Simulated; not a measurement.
# Single-point calculation of C

C (2 atoms in the cell), computed with DFT LDA, scalar-relativistic, plane waves, PAW, no spin polarisation.

The structure derives from an entry of the Crystallography Open Database. Figures and captions count atoms from 1; the log counts them from 0 in places.

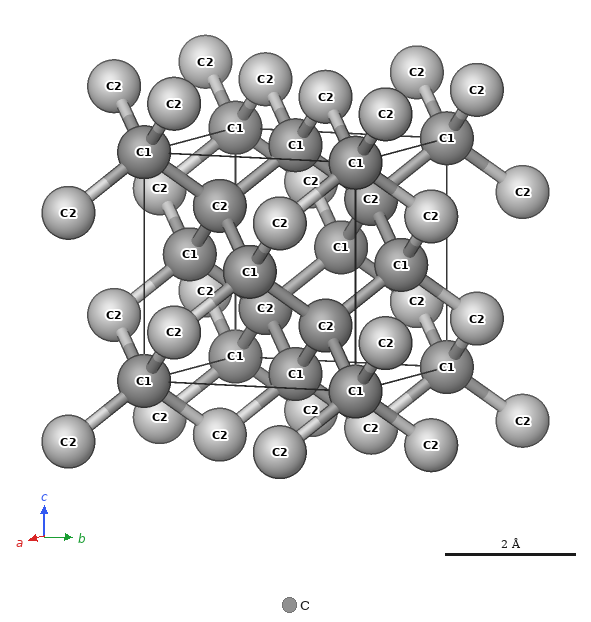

The structure (ball-and-stick view of the cell 4 times as large as that of the calculation, set on its symmetry axes, seen slightly off an axis; neighbours outside the cell are drawn fainter; atoms are numbered from 1 in the order of the input).

### Summary

```tsv
quantity	value
outcome	converged
space group (tolerance 0.01 Å)	Fd-3m (227)
electrons treated	8
free energy	−485.9798 eV
Fermi energy	15.335 eV
gap on the k-point mesh	4.15 eV
gap on the band path	4.13 eV
pressure	−8.44 GPa
largest force (length of the vector)	under 0.001 eV/Å
hardware	1 thread of Arm Neoverse V2, 24 GiB of memory available, shared host
wall time	0.65 s
peak memory	0.24 GiB
```

### Remarks

The cell is under a tension of 8.4 GPa at this level, so it is not at its volume of zero pressure.

### Input file
```yaml
crystal:
  lattice:
    - [0.0, 1.7769046136, 1.7769046136]
    - [1.7769046136, 0.0, 1.7769046136]
    - [1.7769046136, 1.7769046136, 0.0]
  atoms:
    - { symbol: C, position: [0.0, 0.0, 0.0] }
    - { symbol: C, position: [0.25, 0.25, 0.25] }
basis:
  ecutwfc: 420
kpoints:
  mp_grid: { grid: [12, 12, 12] }
  band_path:
    path:
      - [0.0, 0.0, 0.0]
      - [0.5, 0.0, 0.5]
      - [0.625, 0.25, 0.625]
      - [0.375, 0.375, 0.75]
      - [0.5, 0.5, 0.5]
      - [0.5, 0.25, 0.75]
      - [0.0, 0.367187, 0.367188]
    npoints: 1
hamiltonian:
  xc: lda
scf:
  occupations: { method: gaussian, width: 0.02 }
  n_extra_bands: 4
output:
  forces: true
  stress: true
  eigenvalues: true
  write_density: true
  write_potential: true
  elf: true
  volumetric_format: npy
```

Launched with:
```bash
dft run input.yaml --threads 1 --pin off --max-ram 2560MiB --backend cpu --events-out ev --progress --plain --runs-dir out
```

### Output
```
scf.n_extra_bands = 4 over 4 filled bands (N_el = 8.0): the run solves 8 bands
Engine: dft, aarch64-unknown-linux-gnu
Pseudopotentials: kind: paw
Pseudopotential: C, paw, valence charge 4, recommended cutoff 420 eV (normal), C.paw
Functional definition: SPW92
  exchange = slater_x
  correlation = pw_c
Crystal: 2 atoms, lattice volume = 11.221 Å³
Basis set: ecut = 420 eV, 229 PW (Γ)
Bands: 8, of which v1, the nominal top of the filled ones, is band 4 counted from 1 (3 counted from 0)
Symmetry: 48 space group operations
Space group: Fd-3m (ITA 227), of the structure as read, at distance tolerance 2.2e-5 Å
k-points: 72 of 1728
Non-local potential: C, projectors of the file, l = 0: 2, l = 1: 2, l = 2: 1
PAW form: soft (Blöchl's): semilocal exchange-correlation on the pseudo side does not see the compensation charge
PAW frozen core: C, regenerated for the run's functional, and the local potential with it (the file was generated under x = pbe(κ = 0.804, μ = 0.2195149727645171), c = pbe(β = 0.06672455060314922))
PAW one-centre angular grid: C, 110 points (default); XC on 64 Gauss nodes
Initial density: superposition of atomic densities (neutral atoms: chi_scale 0, normalization atom), corrected by the library's trained network
Initial wavefunctions: pseudopotential atomic-orbital guess
Functional: x = slater, c = lda
SCF iter   1: F=—  HF=-485.980399 eV  |F-HF|=—  |Δ(HF+E_count)|=         —  Δρ=7.26e-3  dr2=2.09e-3  ethr=1.77e-3  ⟨swp⟩=5.2  Hψ=3797  notcnv=0
preconditioner: auto → none  [insulator: Δε(μ)=4.148 eV  Ē_g=19.641 eV  σ=0.020 eV  W_gap=1.00  n_scr=0 (ndim 8)  ℏωp=31.4 eV  f_vac=0.000  D(μ)=0.00/eV (n_scr^D=0)  ε∞_Penn≈3.5]
SCF iter   2: F=—  HF=-485.979906 eV  |F-HF|=—  |Δ(HF+E_count)|=   4.94e-4  Δρ=3.42e-3  dr2=4.62e-4  ethr=2.62e-5  ⟨swp⟩=1.1  Hψ=1164  notcnv=0
SCF iter   3: F=—  HF=-485.979780 eV  |F-HF|=—  |Δ(HF+E_count)|=   1.26e-4  Δρ=1.00e-4  dr2=9.94e-7  ethr=5.77e-6  ⟨swp⟩=1.0  Hψ=576  notcnv=0
SCF iter   4: F=—  HF=-485.979779 eV  |F-HF|=—  |Δ(HF+E_count)|=   6.31e-7  Δρ=3.69e-5  dr2=1.04e-7  ethr=1.24e-8  ⟨swp⟩=2.1  Hψ=847  notcnv=0
iter 5 did not close the SCF: its close was put off for the readings that it lacked (scf_convergence_deferred on its scf_iter line)
SCF iter   5: F=-485.979779 eV  HF=-485.979779 eV  |F-HF|=3.04e-9  |Δ(HF+E_count)|=   2.53e-8  Δρ=7.18e-6  dr2=4.80e-9  ethr=1.30e-9  ⟨swp⟩=2.0  Hψ=856  notcnv=0
SCF iter   6: F=-485.979779 eV  HF=-485.979779 eV  |F-HF|=1.53e-12  |Δ(HF+E_count)|=   2.21e-9  Δρ=8.89e-7  dr2=1.76e-11  ethr=6.00e-11  ⟨swp⟩=4.4  Hψ=2669  notcnv=0
SCF 1 converged in 6 iterations: F = -485.979779 eV  dr2 = 1.76e-11
  greatest PAW one-centre occupation: 0.637 electrons in one spin orbital (limit 2), on the C atom at site 1 (counted from 0), in its partial waves of l = 0
NSCF: frozen V_eff on 7 k-points
SCF converged after 6 iterations
Free energy (F): -485.979779 eV
Harris-Foulkes:  -485.979779 eV  (|F-HF|=1.53e-12)
Internal energy: -485.979779 eV  (E = F + TS)
E sigma→0 (E₀):  -485.979779 eV
Fermi energy:    15.335319 eV
--- Per-component energies (eV) ---
  E_band       = 34.261283
  E_kinetic    = 185.189158
  E_local      = -123.554589  (includes V_loc(G=0)·N_el)
  E_nonlocal   = 55.521379
  E_hartree    = 26.410471
  E_xc         = -96.865981
  E_vxc        = -120.584177  (∫ρ·V_xc dr)
  E_paw        = -183.578459  (= ΣΔE_a)
  E_vpaw       = -15.131449  (= ΣTr[D̂ρ^β])
  E_aug_tail   = 0.000019  (compensation charges beyond the density's cutoff)
  E_ewald      = -349.227444
  E_core_change = 0.125665  (= ΣΔE_core)
  E_smearing   = -0.000000  (= −TS)
  E_closure    = -0.000000  (closes the sum)
  Σ components = -485.979779   (vs F -485.979779, Δ=0.00e0)
--- Forces (eV/Å), atoms counted from 1 ---
  atom   1  C      0.00000000    -0.00000000    -0.00000000
  atom   2  C      0.00000000    -0.00000000    -0.00000000
  max |Σ_I F_I| component: 3.93e-17 eV/Å
--- Stress (GPa, compression-positive) ---
       -8.444228       0.000000       0.000000
        0.000000      -8.444228      -0.000000
       -0.000000       0.000000      -8.444228
  P = ⅓ Tr σ = -8.4442 GPa (-84.442 kbar)
--- Band table (eV; the first three rows and the last of 72) ---
  k-point 0: bands = ["-8.2146", "13.2581", "13.2581", "13.2581", "18.8284", "18.8284", "18.8284", "27.0044"]
  k-point 1: bands = ["-8.0211", "12.0326", "12.9316", "12.9316", "19.2547", "19.2547", "19.5602", "27.1297"]
  k-point 2: bands = ["-7.4428", "9.5052", "12.2242", "12.2242", "20.1776", "20.1776", "20.7032", "27.4871"]
  k-point 71: bands = ["1.4133", "1.4133", "4.7996", "4.7996", "23.7532", "23.7532", "25.7125", "25.7125"]
```

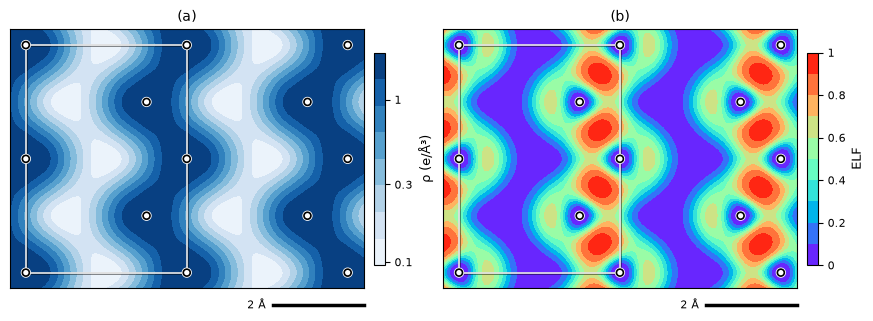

(a) valence pseudo-density; (b) ELF on the (110) plane of the conventional cell. Circles mark the nuclei in the plane (C). Atoms in the plane: C. C–C (1.54 Å): ρ at the midpoint is about 1.6 e/Å³; the ELF peaks at about 0.95 between the atoms (a covalent bond). Away from the nuclei the density in this plane falls to 0.1 e/Å³ at its lowest. The plotted fields are those of the smooth pseudo-waves, so they aren't physical inside the PAW spheres.

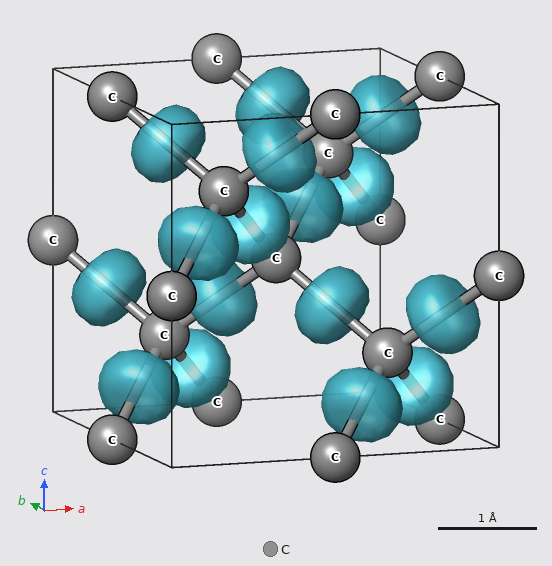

Isosurface of the ELF at 0.8 (cyan), seen slightly off an axis. Core shells and regions of very low density are left out. Sticks mark near contacts. The outline is the cell set on symmetry axes.
